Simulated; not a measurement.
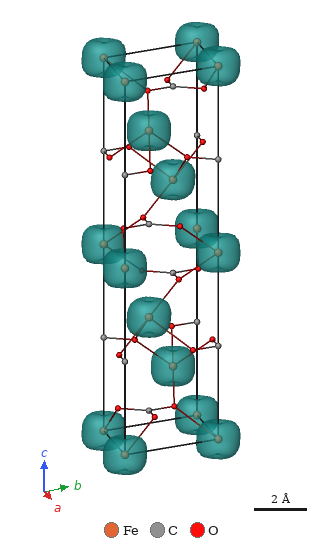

Figure 1: FeCO3. Isosurface of the magnetisation density (up minus down) at +0.2 e/Å³ (teal), seen slightly off an axis. Sticks mark near contacts.

Space group R-3c; the SCF solution may not be the lowest one; the program warned that another magnetic order may lie lower; spin-polarised.

Method: DFT r2SCAN, scalar-relativistic, plane waves, PAW.

The density is the valence pseudo-density of a PAW calculation; it isn't the true density close to the nuclei.

Question: Where is the spin, and how is it ordered?

Answer: The largest spin moments sit on Fe: +3.5 μB (×6) in one cell of 30 atoms, with smaller moments on other sites: O (up to +0.05 μB): parallel moments (a ferromagnetic arrangement) in this solution. The cell of the calculation (10 atoms) carries 8.0 μB of net spin moment.

A run of the r2SCAN cell relaxation behind this (10 atoms in its input) took 6.6 min of wall time on 2 threads of Arm Neoverse V2, with a peak memory of 2.6 GiB. The host was shared, so the time is rough. The program was a development build.
